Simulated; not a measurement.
Molecular dynamics, with input and output: Mg₁₃O₁₂ (part 1 of 2)

The run: molecular dynamics of Mg₁₃O₁₂ (slab, 25 atoms in the cell). Method and program: DFT PBE, scalar-relativistic, plane waves, PAW, PAW set soft_1, no spin polarisation.

The structure derives from an entry of the Crystallography Open Database. The input holds or restrains some coordinates. It belongs to a series of runs on one base structure; here: dynamics from the last frame of the run before.

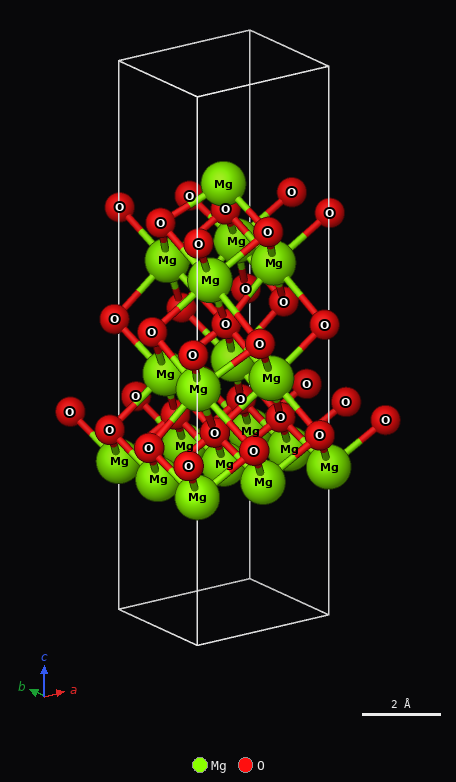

*The input geometry (ball-and-stick view of the cell of the calculation, with the vacuum cut short, seen slightly off an axis; bonded neighbours outside the cell are drawn too). An atom can appear more than once, as a periodic image.*

**Results in brief**

| quantity | value |
| --- | --- |
| outcome | finished |
| mean temperature over the second half | 910 K |
| trajectory | 180 steps, 270 fs |
| ensemble | nvt_langevin |
| temperature in the input | 1050.0 K |
| time step | 1.5 fs |
| electrons treated | 202 |
| potential energy (free energy of the electrons) (last step) | −31832.8522 eV |
| Fermi energy (last step) | 3.032 eV |
| largest force (length of the vector) (last step), held atoms and coordinates included | 2.394 eV/Å |
| hardware | 2 threads of Intel Xeon @ 2.50GHz (Skylake/Cascade Lake), 32 GiB of memory available, shared host |
| wall time | 25 min (CPU time 48 min) |
| peak memory | 1.1 GiB |

**Notes**

The k-point mesh may be coarse for a cell of this size, so the results may not be converged. So short a trajectory is not equilibrated.

**Input**
```yaml
crystal:
  lattice:
    - [5.446136, 0.0, 0.0]
    - [2.723068, 4.716492, 0.0]
    - [0.0, 0.0, 17.55844]
  atoms:
    - { symbol: Mg, position: [0.0, 0.0, 0.0569527] }
    - { symbol: O, position: [0.3333333, 0.8333333, 0.1202663] }
    - { symbol: Mg, position: [0.0, 0.5, 0.0569527] }
    - { symbol: O, position: [0.3333333, 0.3333333, 0.1202663] }
    - { symbol: Mg, position: [0.5, 0.0, 0.0569527] }
    - { symbol: O, position: [0.8333333, 0.8333333, 0.1202663] }
    - { symbol: Mg, position: [0.5, 0.5, 0.0569527] }
    - { symbol: O, position: [0.8333333, 0.3333333, 0.1202663] }
    - { symbol: Mg, position: [0.66501413, 0.65194384, 0.19696011] }
    - { symbol: O, position: [-0.0270387, 0.52657711, 0.27546779] }
    - { symbol: Mg, position: [0.64848751, 0.14021413, 0.19702699] }
    - { symbol: O, position: [0.97143691, 0.00364894, 0.26932465] }
    - { symbol: Mg, position: [0.16205119, 0.67873746, 0.19730215] }
    - { symbol: O, position: [0.50505924, 0.47408858, 0.26628422] }
    - { symbol: Mg, position: [0.1194412, 0.18577053, 0.20283517] }
    - { symbol: O, position: [0.46488838, -0.02219574, 0.26527964] }
    - { symbol: Mg, position: [0.32020362, 0.37343741, 0.34521784] }
    - { symbol: O, position: [0.65556672, 0.19119688, 0.4114812] }
    - { symbol: Mg, position: [0.29620855, 0.87428581, 0.34883524] }
    - { symbol: O, position: [0.63811192, 0.70499073, 0.41816959] }
    - { symbol: Mg, position: [0.80466521, 0.37463729, 0.34884204] }
    - { symbol: O, position: [0.15112637, 0.23718296, 0.41476016] }
    - { symbol: Mg, position: [0.80574004, 0.8478655, 0.35625882] }
    - { symbol: O, position: [0.1449492, 0.70882398, 0.42032803] }
    - { symbol: Mg, position: [0.49903944, 0.50015425, 0.47367365] }
basis:
  ecutwfc: 420.0
kpoints:
  mp_grid: { grid: [2, 2, 1] }
hamiltonian:
  xc: pbe
  pseudopotentials: { kind: paw, paw: { folder: soft_1 } }
scf:
  occupations: { method: fermi_dirac, width: 0.05 }
  lower_state_search: "off"
md:
  timestep: 1.5
  n_steps: 180
  ensemble: nvt_langevin
  temperature: 1050.0
  initial_velocities: maxwell_boltzmann
  seed: 425654
  friction: 0.02
  constraints: [{ sites: [0, 1, 2, 3, 4, 5, 6, 7] }]
```

Command:
```bash
dft run input.yaml --threads 2 --pin off --max-ram 5120MiB --backend cpu --events-out ev --progress --plain --runs-dir out
```

**Output**
```
Warning: md: disabling space-group detection — thermal motion breaks the input geometry's symmetry, so no spatial operation reduces the k-mesh or symmetrises the density; time reversal is kept, so that k and −k are solved as one point where they differ and the mesh holds both, and exact exchange and, on two spinor components, a DFT+U term hold to it where the run has them: on two components no moment then forms, and a state that bears one, which a typed moment (crystal.atoms[].spin; refused beside efield: under a hybrid functional) reaches, can lie lower, under hf by electronvolts; crystal.symmetry.detect: false (a key that needs symmetry detection or time reversal refuses this as the deck is read) with time_reversal: false beside it drops time reversal too
Engine: dft, x86_64-unknown-linux-gnu
Pseudopotentials: kind: paw
Pseudopotential: Mg, paw, valence charge 10, recommended cutoff 420 eV (normal), [file]
Pseudopotential: O, paw, valence charge 6, recommended cutoff 420 eV (normal), [file]
Functional definition: PBE
  parameter kappa = 0.804
  parameter beta = 0.06672455060314922
  exchange = pbe_x(kappa = kappa, mu = beta*pi^2/3)
  correlation = pbe_c(beta = beta)
Crystal: 25 atoms, lattice volume = 451.018 Å³
Basis set: ecut = 420 eV, 8753 PW (Γ), exchange–correlation on 80×80×240 points (8 copies of the dense FFT grid, shifted against one another)
Bands: 126, of which v1, the nominal top of the filled ones, is band 101 counted from 1 (100 counted from 0)
Symmetry: 1 space group operations
k-points: 4
Non-local potential: Mg, projectors of the file, l = 0: 3, l = 1: 2, l = 2: 1
Non-local potential: O, projectors of the file, l = 0: 2, l = 1: 2, l = 2: 1
PAW form: soft (Blöchl's): semilocal exchange-correlation on the pseudo side does not see the compensation charge
PAW one-centre angular grid: Mg, 110 points (default); XC on 64 Gauss nodes
PAW one-centre angular grid: O, 110 points (default); XC on 64 Gauss nodes
Initial density: superposition of atomic densities (neutral atoms: chi_scale 0, normalization atom)
Initial wavefunctions: pseudopotential atomic-orbital guess
Functional: x = pbe(κ = 0.804, μ = 0.2195149727645171), c = pbe(β = 0.06672455060314922)
SCF iter   1: F=—  HF=-31863.522672 eV  |F-HF|=—  |Δ(HF+E_count)|=         —  Δρ=1.33e-1  dr2=1.25e2  ethr=3.10e-3  ⟨swp⟩=9.0  Hψ=2376  notcnv=0  defer=47
preconditioner: auto → LDOS  [metal: Δε(μ)=0.004 eV  Ē_g=13.385 eV  σ=0.050 eV  W_gap=0.02  n_scr=96 (ndim 8)  ℏωp=15.0 eV  f_vac=0.432  D(μ)=14.87/eV (n_scr^D=108)  β→1.0]
SCF iter   2: F=—  HF=-32213.000723 eV  |F-HF|=—  |Δ(HF+E_count)|=    3.49e2  Δρ=4.06e-1  dr2=6.40e3  ethr=3.10e-3  ⟨swp⟩=10.0  Hψ=1645  notcnv=0  defer=82  recentre
SCF iter   3: F=—  HF=-31849.495229 eV  |F-HF|=—  |Δ(HF+E_count)|=    3.64e2  Δρ=8.90e-2  dr2=8.12e1  ethr=3.10e-3  ⟨swp⟩=5.8  Hψ=1426  notcnv=0  defer=57
SCF iter   4: F=—  HF=-31835.600055 eV  |F-HF|=—  |Δ(HF+E_count)|=    1.39e1  Δρ=3.44e-2  dr2=3.68e1  ethr=3.10e-3  ⟨swp⟩=3.2  Hψ=984  notcnv=0  defer=75
SCF iter   5: F=—  HF=-31834.546807 eV  |F-HF|=—  |Δ(HF+E_count)|=    1.05e0  Δρ=3.92e-2  dr2=8.07e0  ethr=3.10e-3  ⟨swp⟩=4.5  Hψ=786  notcnv=0  defer=69
SCF iter   6: F=—  HF=-31833.423986 eV  |F-HF|=—  |Δ(HF+E_count)|=    1.12e0  Δρ=2.67e-2  dr2=5.69e0  ethr=3.10e-3  ⟨swp⟩=4.5  Hψ=848  notcnv=0  defer=67
SCF iter   7: F=—  HF=-31833.098490 eV  |F-HF|=—  |Δ(HF+E_count)|=   3.25e-1  Δρ=1.64e-2  dr2=1.77e0  ethr=2.82e-3  ⟨swp⟩=2.2  Hψ=603  notcnv=0  defer=69
SCF iter   8: F=—  HF=-31832.902727 eV  |F-HF|=—  |Δ(HF+E_count)|=   1.96e-1  Δρ=9.40e-3  dr2=6.04e-1  ethr=8.77e-4  ⟨swp⟩=4.0  Hψ=509  notcnv=0  defer=69
SCF iter   9: F=—  HF=-31832.855782 eV  |F-HF|=—  |Δ(HF+E_count)|=   4.69e-2  Δρ=5.76e-3  dr2=2.38e-1  ethr=2.99e-4  ⟨swp⟩=3.5  Hψ=612  notcnv=0  defer=75
SCF iter  10: F=—  HF=-31832.845763 eV  |F-HF|=—  |Δ(HF+E_count)|=   1.00e-2  Δρ=3.42e-3  dr2=1.03e-1  ethr=1.18e-4  ⟨swp⟩=3.8  Hψ=590  notcnv=0  defer=75
SCF iter  11: F=—  HF=-31832.843457 eV  |F-HF|=—  |Δ(HF+E_count)|=   2.31e-3  Δρ=1.62e-3  dr2=1.08e-2  ethr=5.08e-5  ⟨swp⟩=2.5  Hψ=601  notcnv=0  defer=75
SCF iter  12: F=—  HF=-31832.844436 eV  |F-HF|=—  |Δ(HF+E_count)|=   9.80e-4  Δρ=7.63e-4  dr2=1.95e-3  ethr=5.36e-6  ⟨swp⟩=2.2  Hψ=722  notcnv=0  defer=75
SCF iter  13: F=—  HF=-31832.845081 eV  |F-HF|=—  |Δ(HF+E_count)|=   6.44e-4  Δρ=4.33e-4  dr2=7.86e-4  ethr=9.66e-7  ⟨swp⟩=2.5  Hψ=632  notcnv=0  defer=75
SCF iter  14: F=—  HF=-31832.845174 eV  |F-HF|=—  |Δ(HF+E_count)|=   9.37e-5  Δρ=2.07e-4  dr2=2.11e-4  ethr=3.89e-7  ⟨swp⟩=2.2  Hψ=634  notcnv=0  defer=75
SCF iter  15: F=—  HF=-31832.845215 eV  |F-HF|=—  |Δ(HF+E_count)|=   4.10e-5  Δρ=1.20e-4  dr2=5.07e-5  ethr=1.05e-7  ⟨swp⟩=2.5  Hψ=639  notcnv=0  defer=75
SCF iter  16: F=—  HF=-31832.845334 eV  |F-HF|=—  |Δ(HF+E_count)|=   1.19e-4  Δρ=4.55e-5  dr2=9.31e-6  ethr=2.51e-8  ⟨swp⟩=2.2  Hψ=610  notcnv=0  defer=75
SCF iter  17: F=—  HF=-31832.845527 eV  |F-HF|=—  |Δ(HF+E_count)|=   1.93e-4  Δρ=2.45e-5  dr2=2.87e-6  ethr=4.61e-9  ⟨swp⟩=2.5  Hψ=661  notcnv=0  defer=75
SCF iter  18: F=—  HF=-31832.845527 eV  |F-HF|=—  |Δ(HF+E_count)|=   4.04e-7  Δρ=6.46e-6  dr2=2.27e-7  ethr=1.42e-9  ⟨swp⟩=2.0  Hψ=605  notcnv=0  defer=75
SCF iter  19: F=—  HF=-31832.845527 eV  |F-HF|=—  |Δ(HF+E_count)|=   5.26e-8  Δρ=3.11e-6  dr2=4.57e-8  ethr=1.12e-10  ⟨swp⟩=2.8  Hψ=648  notcnv=0  defer=75
SCF iter  20: F=-31832.845527 eV  HF=-31832.845527 eV  |F-HF|=1.01e-8  |Δ(HF+E_count)|=  9.97e-10  Δρ=1.18e-6  dr2=7.26e-9  ethr=1.24e-11  ⟨swp⟩=5.0  Hψ=1591  notcnv=0
SCF 1 converged in 20 iterations: F = -31832.845527 eV  dr2 = 7.26e-9
  greatest PAW one-centre occupation: 1.000 electrons in one spin orbital (limit 2), on the Mg atom at site 16 (counted from 0), in its partial waves of l = 1
md step     0: t =     0.00 fs  T =  1050.0 K  F+E_penalty+E_count = -31832.84552723 eV  E_kin = 2.307291 eV  (20 SCF iters)
Initial density: handed on by an earlier stage of this run
Initial wavefunctions: those handed on with the density
iter 1 solved again at ethr=3.02e-5 eV; its pass at ethr=3.10e-3 eV (dr2=6.10e-2 eV) is discarded
SCF iter   1: F=—  HF=-31832.913329 eV  |F-HF|=—  |Δ(HF+E_count)|=         —  Δρ=3.44e-3  dr2=6.27e-2  ethr=3.02e-5  ⟨swp⟩=5.8  Hψ=2567  notcnv=0
preconditioner: auto → LDOS  [metal: Δε(μ)=0.026 eV  Ē_g=13.416 eV  σ=0.050 eV  W_gap=0.13  n_scr=96 (ndim 8)  ℏωp=17.3 eV  f_vac=0.447  D(μ)=6.30/eV (n_scr^D=38)  β→1.0]
SCF iter   2: F=—  HF=-31832.903487 eV  |F-HF|=—  |Δ(HF+E_count)|=   9.84e-3  Δρ=1.96e-3  dr2=1.55e-2  ethr=3.02e-5  ⟨swp⟩=3.2  Hψ=862  notcnv=0
SCF iter   3: F=—  HF=-31832.900242 eV  |F-HF|=—  |Δ(HF+E_count)|=   3.25e-3  Δρ=9.07e-4  dr2=4.48e-3  ethr=7.70e-6  ⟨swp⟩=2.0  Hψ=784  notcnv=0  defer=17
SCF iter   4: F=—  HF=-31832.900208 eV  |F-HF|=—  |Δ(HF+E_count)|=   3.40e-5  Δρ=5.27e-4  dr2=1.41e-3  ethr=2.22e-6  ⟨swp⟩=2.0  Hψ=675  notcnv=0  defer=17
SCF iter   5: F=—  HF=-31832.900228 eV  |F-HF|=—  |Δ(HF+E_count)|=   2.00e-5  Δρ=2.85e-4  dr2=3.92e-4  ethr=6.97e-7  ⟨swp⟩=2.0  Hψ=691  notcnv=0  defer=17
SCF iter   6: F=—  HF=-31832.900254 eV  |F-HF|=—  |Δ(HF+E_count)|=   2.59e-5  Δρ=1.88e-4  dr2=1.91e-4  ethr=1.94e-7  ⟨swp⟩=2.0  Hψ=653  notcnv=0  defer=17
SCF iter   7: F=—  HF=-31832.900264 eV  |F-HF|=—  |Δ(HF+E_count)|=   1.03e-5  Δρ=1.06e-4  dr2=5.90e-5  ethr=9.44e-8  ⟨swp⟩=2.0  Hψ=537  notcnv=0  defer=17
SCF iter   8: F=—  HF=-31832.900376 eV  |F-HF|=—  |Δ(HF+E_count)|=   1.12e-4  Δρ=3.83e-5  dr2=6.76e-6  ethr=2.92e-8  ⟨swp⟩=2.0  Hψ=638  notcnv=0  defer=17
[...]
md step     1: t =     1.50 fs  T =   944.6 K  F+E_penalty+E_count = -31832.90057158 eV  E_kin = 2.075682 eV  (12 SCF iters)
[... from here on the SCF iterations and repeated set-up lines of each step are left out, up to the last step ...]
md step     2: t =     3.00 fs  T =  1034.2 K  F+E_penalty+E_count = -31832.92940916 eV  E_kin = 2.272512 eV  (11 SCF iters)
md step     3: t =     4.50 fs  T =  1129.5 K  F+E_penalty+E_count = -31832.90398751 eV  E_kin = 2.482073 eV  (11 SCF iters)
md step     4: t =     6.00 fs  T =  1190.9 K  F+E_penalty+E_count = -31832.81497975 eV  E_kin = 2.616988 eV  (13 SCF iters)
md step     5: t =     7.50 fs  T =  1215.0 K  F+E_penalty+E_count = -31832.68295486 eV  E_kin = 2.669975 eV  (11 SCF iters)
md step     6: t =     9.00 fs  T =  1150.2 K  F+E_penalty+E_count = -31832.53287241 eV  E_kin = 2.527460 eV  (11 SCF iters)
md step     7: t =    10.50 fs  T =  1078.7 K  F+E_penalty+E_count = -31832.38509864 eV  E_kin = 2.370375 eV  (10 SCF iters)
md step     8: t =    12.00 fs  T =   932.7 K  F+E_penalty+E_count = -31832.25259845 eV  E_kin = 2.049601 eV  (10 SCF iters)
md step     9: t =    13.50 fs  T =   831.7 K  F+E_penalty+E_count = -31832.14137249 eV  E_kin = 1.827673 eV  (11 SCF iters)
md step    10: t =    15.00 fs  T =   822.5 K  F+E_penalty+E_count = -31832.08021194 eV  E_kin = 1.807286 eV  (15 SCF iters)
md step    11: t =    16.50 fs  T =   797.0 K  F+E_penalty+E_count = -31832.05743164 eV  E_kin = 1.751249 eV  (11 SCF iters)
md step    12: t =    18.00 fs  T =   832.0 K  F+E_penalty+E_count = -31832.04416601 eV  E_kin = 1.828179 eV  (10 SCF iters)
md step    13: t =    19.50 fs  T =   907.3 K  F+E_penalty+E_count = -31832.04864322 eV  E_kin = 1.993626 eV  (11 SCF iters)
md step    14: t =    21.00 fs  T =   852.8 K  F+E_penalty+E_count = -31832.05463733 eV  E_kin = 1.873892 eV  (9 SCF iters)
md step    15: t =    22.50 fs  T =   880.2 K  F+E_penalty+E_count = -31832.05167434 eV  E_kin = 1.934073 eV  (9 SCF iters)
md step    16: t =    24.00 fs  T =   857.3 K  F+E_penalty+E_count = -31832.03079380 eV  E_kin = 1.883866 eV  (11 SCF iters)
md step    17: t =    25.50 fs  T =   918.2 K  F+E_penalty+E_count = -31832.02987757 eV  E_kin = 2.017631 eV  (12 SCF iters)
md step    18: t =    27.00 fs  T =   908.6 K  F+E_penalty+E_count = -31832.06464990 eV  E_kin = 1.996583 eV  (9 SCF iters)
md step    19: t =    28.50 fs  T =   892.4 K  F+E_penalty+E_count = -31832.10929055 eV  E_kin = 1.960954 eV  (11 SCF iters)
md step    20: t =    30.00 fs  T =   908.7 K  F+E_penalty+E_count = -31832.14449127 eV  E_kin = 1.996797 eV  (13 SCF iters)
md step    21: t =    31.50 fs  T =   826.2 K  F+E_penalty+E_count = -31832.15038401 eV  E_kin = 1.815465 eV  (10 SCF iters)
md step    22: t =    33.00 fs  T =   882.7 K  F+E_penalty+E_count = -31832.13594799 eV  E_kin = 1.939650 eV  (8 SCF iters)
md step    23: t =    34.50 fs  T =   858.7 K  F+E_penalty+E_count = -31832.09909570 eV  E_kin = 1.886852 eV  (8 SCF iters)
md step    24: t =    36.00 fs  T =   961.2 K  F+E_penalty+E_count = -31832.03255672 eV  E_kin = 2.112138 eV  (8 SCF iters)
md step    25: t =    37.50 fs  T =   861.1 K  F+E_penalty+E_count = -31831.94789166 eV  E_kin = 1.892174 eV  (8 SCF iters)
md step    26: t =    39.00 fs  T =   948.6 K  F+E_penalty+E_count = -31831.88871581 eV  E_kin = 2.084509 eV  (8 SCF iters)
md step    27: t =    40.50 fs  T =  1015.1 K  F+E_penalty+E_count = -31831.85940124 eV  E_kin = 2.230603 eV  (8 SCF iters)
md step    28: t =    42.00 fs  T =   934.4 K  F+E_penalty+E_count = -31831.83556707 eV  E_kin = 2.053333 eV  (7 SCF iters)
md step    29: t =    43.50 fs  T =   894.1 K  F+E_penalty+E_count = -31831.85252455 eV  E_kin = 1.964625 eV  (7 SCF iters)
md step    30: t =    45.00 fs  T =  1035.8 K  F+E_penalty+E_count = -31831.94853180 eV  E_kin = 2.276118 eV  (10 SCF iters)
md step    31: t =    46.50 fs  T =  1114.8 K  F+E_penalty+E_count = -31832.08501682 eV  E_kin = 2.449592 eV  (7 SCF iters)
md step    32: t =    48.00 fs  T =  1151.9 K  F+E_penalty+E_count = -31832.23777356 eV  E_kin = 2.531116 eV  (7 SCF iters)
md step    33: t =    49.50 fs  T =  1246.0 K  F+E_penalty+E_count = -31832.38542716 eV  E_kin = 2.738029 eV  (9 SCF iters)
md step    34: t =    51.00 fs  T =  1317.5 K  F+E_penalty+E_count = -31832.52175879 eV  E_kin = 2.895152 eV  (9 SCF iters)
md step    35: t =    52.50 fs  T =  1282.6 K  F+E_penalty+E_count = -31832.63416177 eV  E_kin = 2.818301 eV  (9 SCF iters)
md step    36: t =    54.00 fs  T =  1207.4 K  F+E_penalty+E_count = -31832.70312603 eV  E_kin = 2.653085 eV  (9 SCF iters)
md step    37: t =    55.50 fs  T =  1139.5 K  F+E_penalty+E_count = -31832.72850573 eV  E_kin = 2.503937 eV  (10 SCF iters)
md step    38: t =    57.00 fs  T =  1040.5 K  F+E_penalty+E_count = -31832.70716115 eV  E_kin = 2.286493 eV  (10 SCF iters)
md step    39: t =    58.50 fs  T =  1000.7 K  F+E_penalty+E_count = -31832.65394442 eV  E_kin = 2.198922 eV  (9 SCF iters)
md step    40: t =    60.00 fs  T =   911.3 K  F+E_penalty+E_count = -31832.59532339 eV  E_kin = 2.002404 eV  (13 SCF iters)
md step    41: t =    61.50 fs  T =   942.4 K  F+E_penalty+E_count = -31832.52184682 eV  E_kin = 2.070870 eV  (10 SCF iters)
md step    42: t =    63.00 fs  T =   901.9 K  F+E_penalty+E_count = -31832.43140392 eV  E_kin = 1.981868 eV  (11 SCF iters)
md step    43: t =    64.50 fs  T =   818.7 K  F+E_penalty+E_count = -31832.31614318 eV  E_kin = 1.798998 eV  (11 SCF iters)
md step    44: t =    66.00 fs  T =   797.2 K  F+E_penalty+E_count = -31832.17871354 eV  E_kin = 1.751796 eV  (9 SCF iters)
md step    45: t =    67.50 fs  T =   715.0 K  F+E_penalty+E_count = -31832.04331477 eV  E_kin = 1.571141 eV  (11 SCF iters)
md step    46: t =    69.00 fs  T =   711.0 K  F+E_penalty+E_count = -31831.90461057 eV  E_kin = 1.562319 eV  (12 SCF iters)
md step    47: t =    70.50 fs  T =   720.8 K  F+E_penalty+E_count = -31831.77099595 eV  E_kin = 1.583990 eV  (9 SCF iters)
md step    48: t =    72.00 fs  T =   682.0 K  F+E_penalty+E_count = -31831.65195103 eV  E_kin = 1.498555 eV  (9 SCF iters)
md step    49: t =    73.50 fs  T =   683.0 K  F+E_penalty+E_count = -31831.55472485 eV  E_kin = 1.500922 eV  (10 SCF iters)
md step    50: t =    75.00 fs  T =   570.0 K  F+E_penalty+E_count = -31831.50032921 eV  E_kin = 1.252616 eV  (13 SCF iters)
md step    51: t =    76.50 fs  T =   557.7 K  F+E_penalty+E_count = -31831.49911784 eV  E_kin = 1.225392 eV  (9 SCF iters)
md step    52: t =    78.00 fs  T =   484.2 K  F+E_penalty+E_count = -31831.53364060 eV  E_kin = 1.064009 eV  (11 SCF iters)
md step    53: t =    79.50 fs  T =   635.3 K  F+E_penalty+E_count = -31831.61392054 eV  E_kin = 1.395916 eV  (11 SCF iters)
md step    54: t =    81.00 fs  T =   642.6 K  F+E_penalty+E_count = -31831.73402094 eV  E_kin = 1.411955 eV  (11 SCF iters)
md step    55: t =    82.50 fs  T =   722.7 K  F+E_penalty+E_count = -31831.86786226 eV  E_kin = 1.588027 eV  (8 SCF iters)
md step    56: t =    84.00 fs  T =   830.0 K  F+E_penalty+E_count = -31832.00253796 eV  E_kin = 1.823840 eV  (9 SCF iters)
md step    57: t =    85.50 fs  T =   782.1 K  F+E_penalty+E_count = -31832.12511107 eV  E_kin = 1.718571 eV  (10 SCF iters)
md step    58: t =    87.00 fs  T =   817.5 K  F+E_penalty+E_count = -31832.23890927 eV  E_kin = 1.796433 eV  (10 SCF iters)
md step    59: t =    88.50 fs  T =   911.4 K  F+E_penalty+E_count = -31832.33781123 eV  E_kin = 2.002705 eV  (8 SCF iters)
md step    60: t =    90.00 fs  T =   974.0 K  F+E_penalty+E_count = -31832.40646143 eV  E_kin = 2.140215 eV  (13 SCF iters)
md step    61: t =    91.50 fs  T =  1077.6 K  F+E_penalty+E_count = -31832.45797119 eV  E_kin = 2.367991 eV  (8 SCF iters)
md step    62: t =    93.00 fs  T =  1075.5 K  F+E_penalty+E_count = -31832.49551101 eV  E_kin = 2.363335 eV  (8 SCF iters)
md step    63: t =    94.50 fs  T =  1090.4 K  F+E_penalty+E_count = -31832.50954051 eV  E_kin = 2.395965 eV  (11 SCF iters)
md step    64: t =    96.00 fs  T =  1165.4 K  F+E_penalty+E_count = -31832.50398236 eV  E_kin = 2.560928 eV  (8 SCF iters)
md step    65: t =    97.50 fs  T =  1349.9 K  F+E_penalty+E_count = -31832.49190025 eV  E_kin = 2.966219 eV  (9 SCF iters)
md step    66: t =    99.00 fs  T =  1432.1 K  F+E_penalty+E_count = -31832.45026978 eV  E_kin = 3.146990 eV  (9 SCF iters)
md step    67: t =   100.50 fs  T =  1375.3 K  F+E_penalty+E_count = -31832.36568962 eV  E_kin = 3.022099 eV  (10 SCF iters)
```
